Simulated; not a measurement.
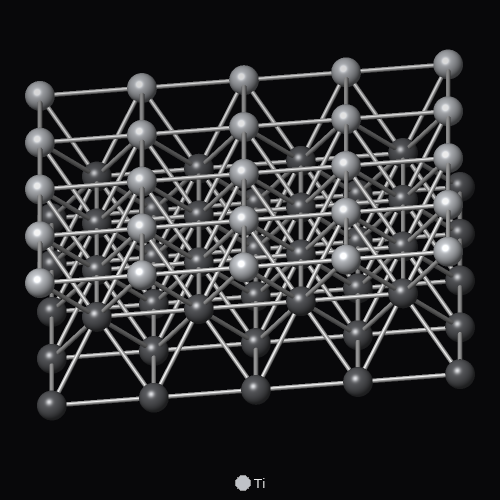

The system is Br on a Ti(100) slab cut from the Fm-3m phase, its upper half relaxed before the scan (12 atoms of substrate and one adsorbate in a 2 × 2 cell); the picture shows it without the atoms that are moved over the map. Br is moved over the surface cell at a fixed height above a rigid substrate; the origin of the map has the adsorbate above Ti9; the height is held at 3.00 Å. Places are given modulo a cell vector. The map is drawn in real space over the plane of the surface. The scan uses a 6 × 6 grid; 10 points were computed and 26 follow by symmetry. Places are given in fractions of the 1 × 1 surface cell. Energies are in meV, from the lowest grid point. The runs have no spin polarisation, so an open-shell adsorbate far from the surface lies too high. At a fixed height the lowest place need not be the adsorption site. These are results of DFT PBE+D3(BJ), scalar-relativistic, plane waves, PAW, not measurements. Settings: cutoff 420 eV, k-mesh 5×5×1, gaussian smearing 0.1 eV, no spin polarisation.

Range: position of Br13 along the first surface vector from 0.000 to 0.833; position of Br13 along the second surface vector from 0.000 to 0.833.

What will the energy surface look like?

Answer. The lowest grid point is at the top site over a surface Ti atom, (0/6, 0/6) of the cell vectors. It is the only kind of minimum in the scanned range. The highest grid point, a fourfold hollow over a second-layer Ti atom, (3/6, 3/6) of the cell vectors, lies 54.5 meV above the lowest. On the interpolated surface the easiest way out of the lowest well to its copy in the next cell or period passes a barrier of about 31 meV. At the lowest point the adsorbate has 1 Ti at 3.00 Å as nearest neighbours, at the highest 4 Ti at 3.62 Å.

```csv
"second ↓, first →",0/6,1/6,2/6,3/6,4/6,5/6
5/6,7.7,15.1,29.7,36.9,29.7,15.1
4/6,23.0,29.7,42.5,48.8,42.5,29.7
3/6,30.6,36.9,48.8,54.5,48.8,36.9
2/6,23.0,29.7,42.5,48.8,42.5,29.7
1/6,7.7,15.1,29.7,36.9,29.7,15.1
0/6,0.0,7.7,23.0,30.6,23.0,7.7
```

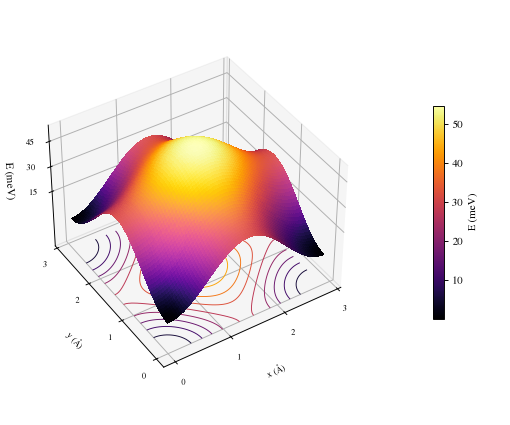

Drawn: a relief with its contours projected below, the highest walls cut off. Between grid points the surface is interpolated.

The whole map (10 points run) took 19 min on 2 threads of Intel(R) Xeon(R) Processor @ 2.50GHz (Skylake/Cascade Lake), with other jobs on the host.

PAW datasets: the set soft_1.
